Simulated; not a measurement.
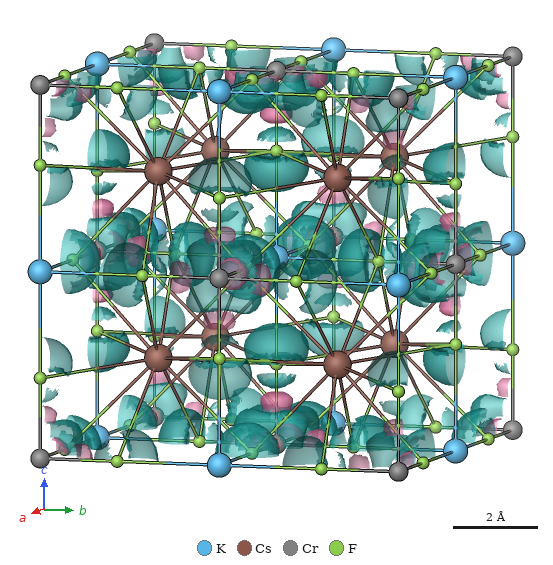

Figure 1: Cs2KCrF6. Where the hole sits when 0.25 electron is taken from the 10-atom cell of the calculation (uniform compensating background, atoms fixed); the change of density for each carrier, counted positive where the carrier is: teal surfaces at +0.015 and pink ones at −0.015 1/Å³, in the conventional cell seen slightly off an axis (the regions close to the nuclei are left out). Cores are masked to 1.0 Å (K), 1.0 Å (Cs), 0.9 Å (Cr) and 0.6 Å (F).

Space group Fm-3m; spin-polarised.

All numbers below come from DFT PBE, scalar-relativistic, plane waves, PAW.

Core electrons are frozen (PAW), so the fields are smoothed inside the atomic spheres.

### On which atoms does the carrier sit?

Summed over atomic cells sized by the Bader volumes, the hole divides as F about 55 %, Cr about 25 %, Cs about 15 % and K little; the most favoured element is Cr, which fills less than 10 % of the volume. Over the whole cell, outside the cores, it is densest at the edge of the masked core of Cr. Screening moves a further 0.1 e the other way for each carrier. These are shares of the net change, screening included; the states that take the carrier can be more concentrated. The cell's moment goes from 3.00 to 2.75 μB.

Run times: 79 s (hole) and 74 s (base cell), on 2 threads of Arm Neoverse N1 (shared host).
